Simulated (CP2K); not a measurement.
## Energy of KI along an even scaling of the cell

System: KI (Fm-3m, 2 atoms in the cell).
Method: Kohn-Sham DFT of a periodic cell, PBEsol, GTH-PBE with UZH-TZVP basis, no spin polarisation (CP2K 2026.2).

The 6 runs differ only in the geometry, by an even scaling of the cell at fixed fractional positions. The structure derives from an entry of the Crystallography Open Database.

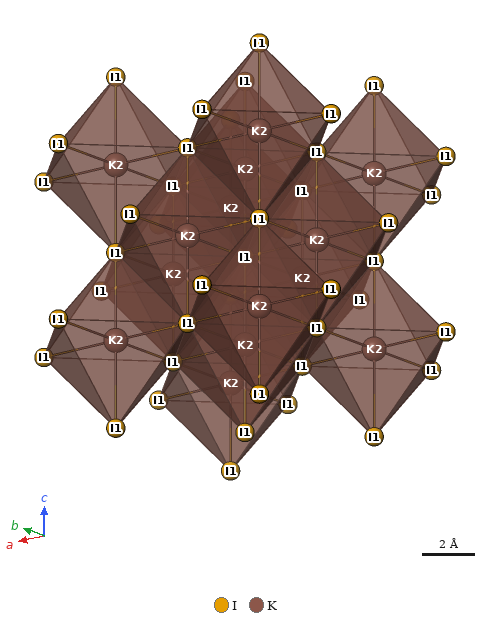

Figure 1. The structure of run 4 (polyhedral view of the cell 4 times as large as that of the calculation, set on its symmetry axes, seen at an oblique angle; polyhedra are completed across the faces of the cell; atoms are numbered from 1 in the order of the input).

## Input of run 4
```
&GLOBAL
  PROJECT ki_eos
  RUN_TYPE ENERGY_FORCE
  PRINT_LEVEL LOW
&END GLOBAL
&FORCE_EVAL
  METHOD QS
  STRESS_TENSOR ANALYTICAL
  &DFT
    BASIS_SET_FILE_NAME BASIS_MOLOPT_UZH
    POTENTIAL_FILE_NAME POTENTIAL_UZH
    WFN_RESTART_FILE_NAME previous-RESTART.kp
    &MGRID
      CUTOFF 450
      REL_CUTOFF 60
      NGRIDS 4
    &END MGRID
    &QS
      METHOD GPW
      EPS_DEFAULT 1.0E-10
    &END QS
    &KPOINTS
      SCHEME MONKHORST-PACK 7 7 7
      GAMMA_CENTERED T
      SYMMETRY T
      SYMMETRY_BACKEND SPGLIB
    &END KPOINTS
    &SCF
      SCF_GUESS RESTART
      EPS_SCF 1.0E-6
      MAX_SCF 100
      ADDED_MOS 10
      CHOLESKY OFF
      EPS_EIGVAL 1.0E-7
      &DIAGONALIZATION ON
        ALGORITHM STANDARD
      &END DIAGONALIZATION
      &MIXING ON
        METHOD BROYDEN_MIXING
        ALPHA 0.4
        BETA 1.5
        NBUFFER 8
      &END MIXING
      &SMEAR ON
        METHOD FERMI_DIRAC
        ELECTRONIC_TEMPERATURE [K] 580.226
      &END SMEAR
    &END SCF
    &XC
      &XC_FUNCTIONAL
        &GGA_X_PBE_SOL
        &END GGA_X_PBE_SOL
        &GGA_C_PBE_SOL
        &END GGA_C_PBE_SOL
      &END XC_FUNCTIONAL
    &END XC
    &PRINT
      &KPOINTS ON
      &END KPOINTS
      &MULLIKEN ON
      &END MULLIKEN
      &MO ON
        ENERGIES T
        OCCUPATION_NUMBERS T
        &EACH
          QS_SCF 0
        &END EACH
        ADD_LAST NUMERIC
      &END MO
    &END PRINT
  &END DFT
  &SUBSYS
    &CELL
      A 5.0291860259 0.0000000000 0.0000000000
      B 2.5145930129 4.3554028588 0.0000000000
      C 2.5145930129 1.4518009529 4.1063131950
      PERIODIC XYZ
    &END CELL
    &COORD
      SCALED
      I   0.5000000000 0.5000000000 0.5000000000
      K   0.0000000000 0.0000000000 0.0000000000
    &END COORD
    &KIND I
      BASIS_SET TZVP-MOLOPT-PBE-GTH-q7
      POTENTIAL GTH-PBE-q7
    &END KIND
    &KIND K
      BASIS_SET TZVP-MOLOPT-PBE-GTH-q9
      POTENTIAL GTH-PBE-q9
    &END KIND
    &PRINT
      &ATOMIC_COORDINATES ON
      &END ATOMIC_COORDINATES
      &CELL ON
      &END CELL
    &END PRINT
  &END SUBSYS
  &PRINT
    &FORCES ON
    &END FORCES
    &STRESS_TENSOR ON
    &END STRESS_TENSOR
  &END PRINT
&END FORCE_EVAL
```

Command:
```bash
OMP_NUM_THREADS=2 cp2k.psmp -i ki_eos.inp -o ki_eos.out
```

Run 2 differs from it as follows:
```diff
-      A 5.0291860259 0.0000000000 0.0000000000
-      B 2.5145930129 4.3554028588 0.0000000000
-      C 2.5145930129 1.4518009529 4.1063131950
+      A 4.9285751984 0.0000000000 0.0000000000
+      B 2.4642875992 4.2682713262 0.0000000000
+      C 2.4642875992 1.4227571087 4.0241647983
```

## Results, with one run withheld

| run | volume per atom (Å³) | free energy per atom, from the lowest run given (meV) | pressure (GPa) | gap on the mesh (eV) |
| --- | --- | --- | --- | --- |
| 1 | 41.445 | 3.78 | 0.64 | 3.89 |
| 2 | 42.327 | ? | ? | ? |
| 3 | 43.209 | 0.00 | 0.07 | 3.79 |
| 4 | 44.973 | 1.80 | −0.38 | 3.71 |
| 5 | 45.854 | 4.40 | −0.56 | 3.67 |
| 6 | 46.736 | 7.97 | −0.73 | 3.63 |

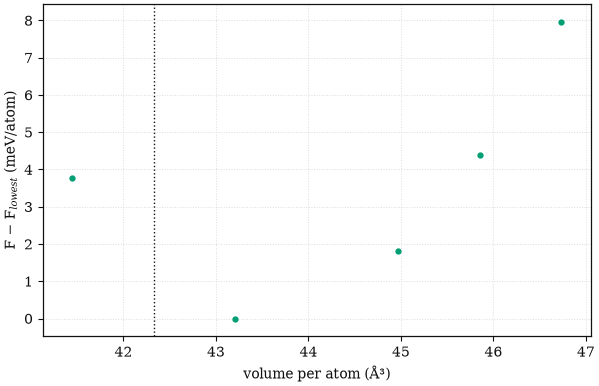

Figure 2. Free energy per atom of the runs given; the dotted line marks run 2.

What should run 2 give?

A cubic polynomial in V^(−2/3) (the Birch–Murnaghan form), fitted to the 5 runs given, misses them by under 0.01 meV per atom. With x = V^(−2/3) − 0.07978 Å⁻², it reads F = 0.64809 − 1244.4 x + 5.4829e+05 x² + 3.3849e+06 x³ (meV per atom). At run 2 it gives 1.11 meV per atom, and the run itself gives 1.10. The slope of the fit gives a pressure −dF/dV of 0.34 GPa there, and the run prints 0.34 GPa. The fit has its minimum at 43.456 Å³ per atom, where V d²F/dV² gives 12 GPa: the bulk modulus at this level, since symmetry fixes the shape and the positions. The gap on the mesh goes, without turning, from 3.89 eV in run 1 to 3.63 eV in run 6; run 2 has 3.84 eV. These are gaps of this functional on this mesh, which can miss the band edges; they aren't the measured gap.

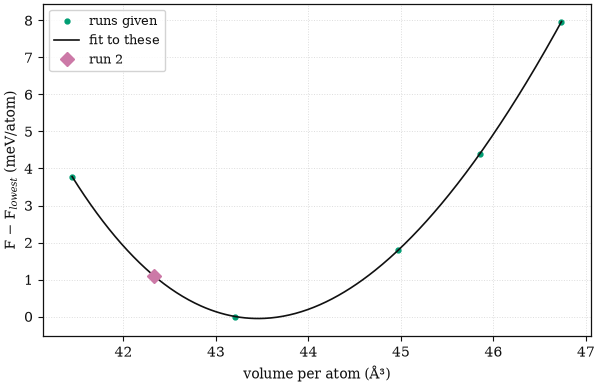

Figure 3. The fit and the withheld run.

## Some lines of the output (run 2)
```
[...]
 CELL| Volume [angstrom^3]:                                            84.654327
 CELL_REF| Volume [angstrom^3]:                                        84.654327
                        Smear method:                                FERMI_DIRAC
  Step     Update method      Time    Convergence         Total energy    Change
  Fermi energy:                                                 0.06851094747308
  Total energy:                                               -39.74386046553160
  Total energy (extrapolated to T->0):                        -39.74386046553158
 MO| E(Fermi):            0.068511 a.u.          1.864278 eV
```

Cost: 6 timed runs behind this (PBEsol single point; inputs of 2 atoms) needed 19 to 23 s of wall time each (median 21 s), on 2 threads of Arm Neoverse V1. The hosts were shared with other jobs, which can slow a run.
